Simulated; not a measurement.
**AlAs: one change and its effect**

System: AlAs (2 atoms in the cell).
Method of run A: DFT PBE, scalar-relativistic, plane waves, PAW, no spin polarisation.

The structure derives from an entry of the Crystallography Open Database. Text and figures count atoms from 1; the logs count them from 0 in places.

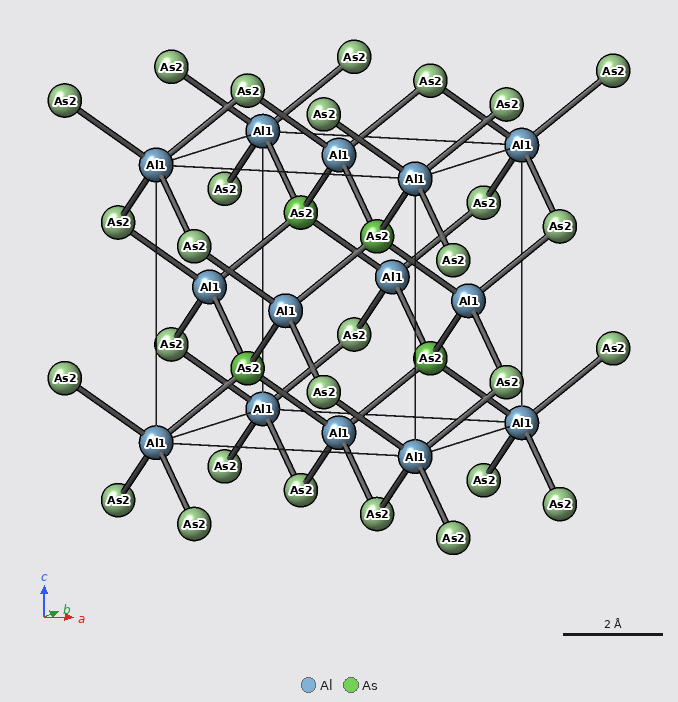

Fig. 1: The structure (ball-and-stick view of the cell 4 times as large as that of the calculation, set on its symmetry axes, seen slightly off an axis; neighbours outside the cell are drawn fainter; atoms are numbered from 1 in the order of the input). Near neighbours in the crystal (not all of them lie inside the picture): Al has 4 As at 2.45 Å; As has 4 Al at 2.45 Å.

The input, run A:
```yaml
crystal:
  lattice:
    - [0.0, 2.83040004, 2.83040004]
    - [2.83040004, 0.0, 2.83040004]
    - [2.83040004, 2.83040004, 0.0]
  atoms:
    - { symbol: Al, position: [0.0, 0.0, 0.0] }
    - { symbol: As, position: [0.75, 0.75, 0.75] }
basis:
  ecutwfc: 420
  ecutrho_ratio: 4
kpoints:
  mp_grid: { grid: [10, 10, 10] }
hamiltonian:
  xc: pbe
scf:
  occupations: { method: gaussian, width: 0.05 }
output:
  forces: true
  stress: true
  eigenvalues: true
```

Launched with:
```bash
dft run input.yaml --threads 4 --pin off --max-ram 9216MiB --backend cpu --events-out ev --progress --plain --runs-dir out
```

Hardware: 4 threads of Intel Xeon @ 2.50GHz (Skylake/Cascade Lake), 189 GiB of memory available, shared host.

Output, shortened to warnings, some set-up lines, iterations and results (run A):
```
Basis set: ecut = 420 eV, 893 PW (Γ), exchange–correlation on 54×54×54 points (8 copies of the dense FFT grid, shifted against one another)
Symmetry: 24 space group operations
k-points: 47 of 1000 (time reversal used)
Initial density: superposition of atomic densities (neutral atoms: chi_scale 0, normalization atom), corrected by the library's trained network
[...]
SCF iter   1: F=—  HF=-5394.603803 eV  |F-HF|=—  |Δ(HF+E_count)|=         —  Δρ=1.69e-3  dr2=2.39e-3  ethr=1.77e-3  ⟨swp⟩=5.5  Hψ=3706  notcnv=0
SCF iter   2: F=—  HF=-5394.602939 eV  |F-HF|=—  |Δ(HF+E_count)|=   8.65e-4  Δρ=5.08e-4  dr2=1.12e-4  ethr=1.33e-5  ⟨swp⟩=1.8  Hψ=1085  notcnv=0
SCF iter   3: F=—  HF=-5394.602981 eV  |F-HF|=—  |Δ(HF+E_count)|=   4.20e-5  Δρ=2.07e-4  dr2=1.37e-5  ethr=6.20e-7  ⟨swp⟩=1.9  Hψ=731  notcnv=0
SCF iter   4: F=—  HF=-5394.602950 eV  |F-HF|=—  |Δ(HF+E_count)|=   3.05e-5  Δρ=2.41e-5  dr2=1.36e-7  ethr=7.63e-8  ⟨swp⟩=2.0  Hψ=797  notcnv=0
SCF iter   5: F=-5394.602950 eV  HF=-5394.602950 eV  |F-HF|=2.86e-9  |Δ(HF+E_count)|=   2.09e-7  Δρ=2.11e-6  dr2=1.70e-9  ethr=7.53e-10  ⟨swp⟩=2.0  Hψ=799  notcnv=0
SCF iter   6: F=-5394.602950 eV  HF=-5394.602950 eV  |F-HF|=1.84e-10  |Δ(HF+E_count)|=  2.22e-10  Δρ=8.76e-7  dr2=2.25e-10  ethr=9.46e-12  ⟨swp⟩=1.0  Hψ=1833  notcnv=0
SCF 1 converged in 6 iterations: F = -5394.602950 eV  dr2 = 2.25e-10
SCF converged after 6 iterations
Free energy (F): -5394.602950 eV
Harris-Foulkes:  -5394.602950 eV  (|F-HF|=1.84e-10)
Internal energy: -5394.602950 eV  (E = F + TS)
E sigma→0 (E₀):  -5394.602950 eV
Fermi energy:    7.088841 eV
--- Per-component energies (eV) ---
  E_band       = -266.339277
  E_kinetic    = 126.805709
  E_local      = -2113.566327  (includes V_loc(G=0)·N_el)
  E_nonlocal   = -659.939123
  E_hartree    = 1130.614033
  E_xc         = -119.113413
  E_vxc        = -108.458812  (∫ρ·V_xc dr)
  E_paw        = -2303.067798  (= ΣΔE_a)
  E_vpaw       = 227.591660  (= ΣTr[D̂ρ^β])
  E_aug_tail   = 0.000006  (compensation charges beyond the density's cutoff)
  E_ewald      = -1456.336038
  E_smearing   = -0.000000  (= −TS)
  E_closure    = 0.000000  (closes the sum)
  Σ components = -5394.602950   (vs F -5394.602950, Δ=0.00e0)
--- Forces (eV/Å), atoms counted from 1 ---
  atom   1  Al    -0.00000000     0.00000000     0.00000000
  atom   2  As     0.00000000    -0.00000000     0.00000000
  max |Σ_I F_I| component: 1.73e-16 eV/Å
--- Stress (GPa, compression-positive) ---
        2.587252       0.000000      -0.000000
       -0.000000       2.587252       0.000000
       -0.000000       0.000000       2.587252
  P = ⅓ Tr σ = 2.5873 GPa (25.873 kbar)
```

Run B used a changed input.

The two runs side by side:

```tsv
quantity	run A	run B
outcome	converged	converged
free energy per atom (eV)	−2697.3015	−2697.6385
gap on the mesh (eV)	1.45	–
pressure (GPa)	2.59	0.12
largest force (eV/Å)	0.000	0.000
SCF iterations	6	6
irreducible k-points	47	47
plane waves at Γ	893	893
wall time (shared host)	2.1 s	1.7 s
```

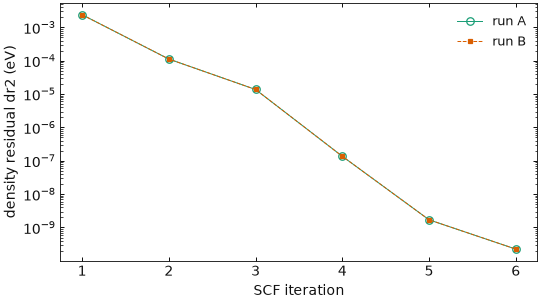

Fig. 2: Convergence of the two runs: density residual dr2 against the SCF iteration. Run A takes 6 iterations in all, and run B takes 6.

What was changed in the input?

The change (lines with − go, lines with + come):
```diff
+  dispersion: d4
-  eigenvalues: true
```

The total energies belong to different models, so their difference says nothing on which is more stable or more accurate. The pressure goes from 2.59 to 0.12 GPa. The dispersion correction adds attraction between all atoms, which pulls the cell inwards and lowers the pressure. The number of SCF iterations is the same.

Output, shortened to warnings, some set-up lines, iterations and results (run B):
```
Basis set: ecut = 420 eV, 893 PW (Γ), exchange–correlation on 54×54×54 points (8 copies of the dense FFT grid, shifted against one another)
Symmetry: 24 space group operations
k-points: 47 of 1000 (time reversal used)
Initial density: superposition of atomic densities (neutral atoms: chi_scale 0, normalization atom), corrected by the library's trained network
[...]
SCF iter   1: F=—  HF=-5395.277912 eV  |F-HF|=—  |Δ(HF+E_count)|=         —  Δρ=1.69e-3  dr2=2.39e-3  ethr=1.77e-3  ⟨swp⟩=5.5  Hψ=3706  notcnv=0
SCF iter   2: F=—  HF=-5395.277048 eV  |F-HF|=—  |Δ(HF+E_count)|=   8.65e-4  Δρ=5.08e-4  dr2=1.12e-4  ethr=1.33e-5  ⟨swp⟩=1.8  Hψ=1085  notcnv=0
SCF iter   3: F=—  HF=-5395.277090 eV  |F-HF|=—  |Δ(HF+E_count)|=   4.20e-5  Δρ=2.07e-4  dr2=1.37e-5  ethr=6.20e-7  ⟨swp⟩=1.9  Hψ=731  notcnv=0
SCF iter   4: F=—  HF=-5395.277059 eV  |F-HF|=—  |Δ(HF+E_count)|=   3.05e-5  Δρ=2.41e-5  dr2=1.36e-7  ethr=7.63e-8  ⟨swp⟩=2.0  Hψ=797  notcnv=0
SCF iter   5: F=-5395.277059 eV  HF=-5395.277059 eV  |F-HF|=2.86e-9  |Δ(HF+E_count)|=   2.09e-7  Δρ=2.11e-6  dr2=1.70e-9  ethr=7.53e-10  ⟨swp⟩=2.0  Hψ=799  notcnv=0
SCF iter   6: F=-5395.277059 eV  HF=-5395.277059 eV  |F-HF|=1.83e-10  |Δ(HF+E_count)|=  2.21e-10  Δρ=8.76e-7  dr2=2.25e-10  ethr=9.46e-12  ⟨swp⟩=1.0  Hψ=1833  notcnv=0
SCF 1 converged in 6 iterations: F = -5395.277059 eV  dr2 = 2.25e-10
SCF converged after 6 iterations
Free energy (F): -5395.277059 eV
Harris-Foulkes:  -5395.277059 eV  (|F-HF|=1.83e-10)
Internal energy: -5395.277059 eV  (E = F + TS)
E sigma→0 (E₀):  -5395.277059 eV
Fermi energy:    7.088841 eV
--- Per-component energies (eV) ---
  E_band       = -266.339277
  E_kinetic    = 126.805709
  E_local      = -2113.566327  (includes V_loc(G=0)·N_el)
  E_nonlocal   = -659.939123
  E_hartree    = 1130.614033
  E_xc         = -119.113413
  E_vxc        = -108.458812  (∫ρ·V_xc dr)
  E_paw        = -2303.067798  (= ΣΔE_a)
  E_vpaw       = 227.591660  (= ΣTr[D̂ρ^β])
  E_aug_tail   = 0.000006  (compensation charges beyond the density's cutoff)
  E_ewald      = -1456.336038
  E_disp       = -0.674109  (pairwise vdW)
  E_smearing   = -0.000000  (= −TS)
  E_closure    = 0.000000  (closes the sum)
  Σ components = -5395.277059   (vs F -5395.277059, Δ=0.00e0)
--- Forces (eV/Å), atoms counted from 1 ---
  atom   1  Al    -0.00000000     0.00000000     0.00000000
  atom   2  As     0.00000000    -0.00000000     0.00000000
  max |Σ_I F_I| component: 1.71e-16 eV/Å
--- Stress (GPa, compression-positive) ---
        0.120874       0.000000      -0.000000
       -0.000000       0.120874       0.000000
       -0.000000       0.000000       0.120874
  P = ⅓ Tr σ = 0.1209 GPa (1.209 kbar)
```
